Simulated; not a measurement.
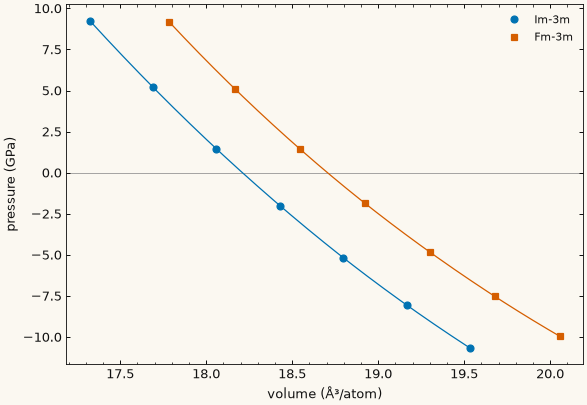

Figure. Pressure against volume, with one curve for each structure, for Nb.

The fitted equilibrium volumes, smallest first, are Im-3m 18.210, Fm-3m 18.706 Å³/atom. The fitted bulk moduli, smallest first, are Fm-3m 164.4, Im-3m 171.3 GPa. For Im-3m, the pressure falls from 9.26 GPa at volume 17.32 Å³/atom to −10.67 GPa at 19.53 Å³/atom, and changes sign near 18.21 Å³/atom. For Fm-3m, the pressure falls from 9.16 GPa at volume 17.79 Å³/atom to −9.96 GPa at 20.06 Å³/atom, and changes sign near 18.71 Å³/atom.

Calculation: all-electron LAPW DFT, no spin polarisation; energies at scaled volumes of the given cell, shape and fractions fixed, counted from the fit's minimum, third-order Birch-Murnaghan fit. Level: PBE.

- k mesh: 11×11×11
- occupations: Fermi–Dirac
- smearing width: 0.05 eV
- potentials: all electron LAPW, scalar relativistic

Cost: of two timed runs behind this (PBE equation of state), the shorter needed 25 s of wall time and the longer 26 s, on one thread of AMD EPYC 7R13 (Zen 3) or Arm Neoverse V2. The hosts were shared, so the times are rough. The program was a development build.
